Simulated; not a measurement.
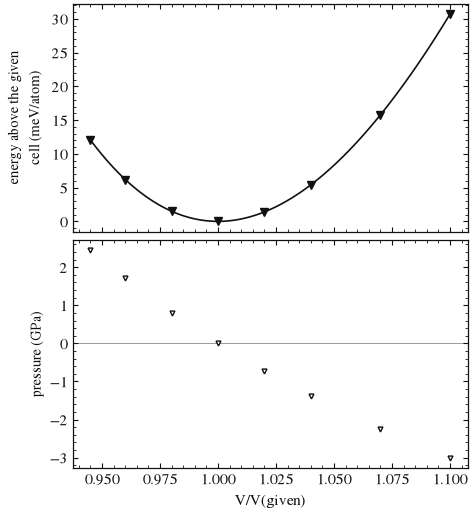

Plotted: energy above the given cell and pressure against V/V(given) for EuMg₂Sb₂, space group P-3m1 (No. 164).

Cell as given: a = 4.736 Å, b = 4.736 Å, c = 7.766 Å, α = 90.00°, β = 90.00°, γ = 120.00°; 5 atoms.

Computed with an electronic-structure code: plane-wave density functional theory, PAW datasets, Gaussian smearing 0.05 eV: equation of state, the given cell scaled in volume with shape and atoms relaxed at each volume (as far as symmetry leaves them free); third-order Birch-Murnaghan fit. Level: PBE+U, collinear spin. Hubbard U_eff: Eu 6 eV. The state reached is ferromagnetic.

```
    setting   value
    PAW set  soft_2
wave cutoff  420 eV
     k mesh   6×6×4
```

V(given) is 30.17 Å³/atom.

The numbers behind the figure:

| V/V(given) | energy above the given cell (meV/atom) | pressure (GPa) |
| --- | --- | --- |
| 0.945 | 12.04 | 2.441 |
| 0.960 | 6.20 | 1.705 |
| 0.980 | 1.50 | 0.808 |
| 1.000 | 0.00 | 0.000 |
| 1.020 | 1.40 | −0.731 |
| 1.040 | 5.41 | −1.388 |
| 1.070 | 15.77 | −2.256 |
| 1.100 | 30.66 | −2.998 |

Note: not tested for a lower state; state of the open shells carried from another run.

Timing: 8 of the runs behind this (inputs of 5 atoms) needed 25 to 43 s of wall time each (median 27 s), on 4 threads of Arm Neoverse V2. Launch command: `dft run input.yaml --threads 4 --pin off --max-ram 7168MiB --backend cpu --events-out ev --progress --plain --runs-dir out`. The hosts were shared, and the program was a development build.
